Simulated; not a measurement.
**TiAl$_{3}$: density, localisation and related maps**

```cif
data_structure
_symmetry_space_group_name_H-M 'P 1'
_symmetry_Int_Tables_number 1
_cell_length_a 2.8585
_cell_length_b 4.7123
_cell_length_c 4.9332
_cell_angle_alpha 90.000
_cell_angle_beta 90.000
_cell_angle_gamma 90.000
_cell_volume 66.45
loop_
_atom_site_label
_atom_site_type_symbol
_atom_site_fract_x
_atom_site_fract_y
_atom_site_fract_z
_atom_site_occupancy
Ti1 Ti 0.00000 0.50000 0.16592 1
Al1 Al 0.00000 0.00000 0.83590 1
Al2 Al 0.50000 0.00000 0.33091 1
Al3 Al 0.50000 0.50000 0.66727 1
```

Space group Pmm2; a cell that goes back to a database of computed crystals (as listed there, or changed since), not necessarily the ambient phase; computed pressure about −4 GPa in this cell.

Level of theory: Kohn-Sham DFT of a periodic cell, PBEsol, built-in PAW.

Core electrons are frozen (PAW), and the valence fields are smoothed inside the atomic spheres.

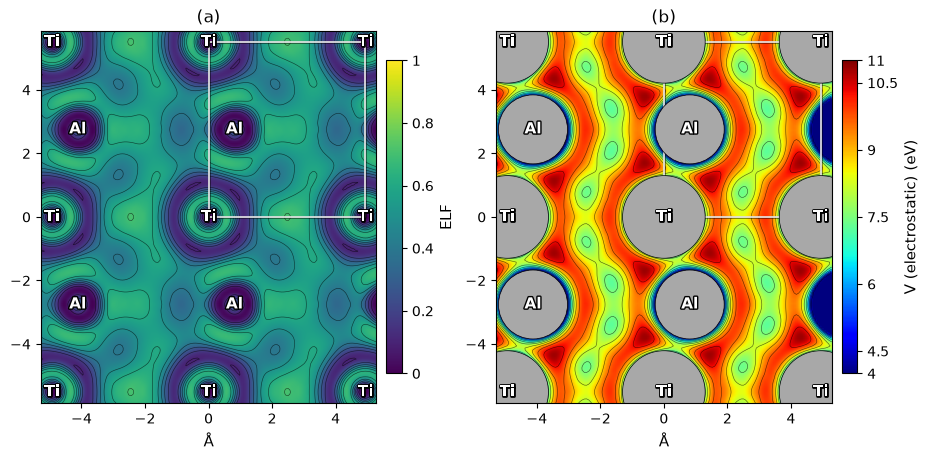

Figure 1. (a) ELF; (b) electrostatic potential (local pseudopotential plus Hartree) felt by an electron on the (110) plane of the conventional cell. Grey discs cover the atomic cores in the potential map.

What do the fields say about this system?

Answer.
- The plane passes through Ti and Al nuclei.
- Ti–Al (2.87 Å): the ELF is about 0.40 at the midpoint.
- The features right at Ti lie inside the PAW spheres, where the map follows smoothed inner orbitals and isn't to be read closely.
- Outside the cores the potential energy rises away from the atoms and is highest about 1.6 Å from the nearest atoms; its zero is arbitrary.

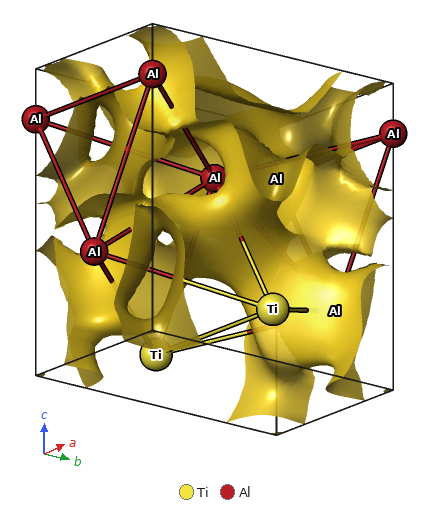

Figure 2. Isosurface of the electron localisation function at 0.55 (yellow), seen at an oblique angle. Only the valence region is drawn (cores and ρ < 0.01 e/Å³ removed). Sticks mark near contacts.

Where are the electrons localised?

Answer. At this value the surface marks out one network that runs through the whole crystal, counted in one cell of 4 atoms. Regions shared between cells count once. Along the contacts the grid gives the following. Al–Al (2.83 Å): the ELF peaks at about 0.60 between the atoms. Ti–Al (2.85 Å): the ELF is about 0.40 at the midpoint.

Metal or insulator at this level of theory?

Answer. It is metallic or semimetallic at this level of theory: no gap opens.

A run of the PBEsol single point behind this (4 atoms in its input) took 5.7 s (wall time) on one thread of Intel Xeon at 2.3 GHz, with a peak memory of 0.44 GiB. Launch command: `dft run input.yaml --threads 1 --pin off --max-ram 3584MiB --backend cpu --events-out ev --progress --plain --runs-dir out`. The host was shared, so the time is rough. The program was a development build.
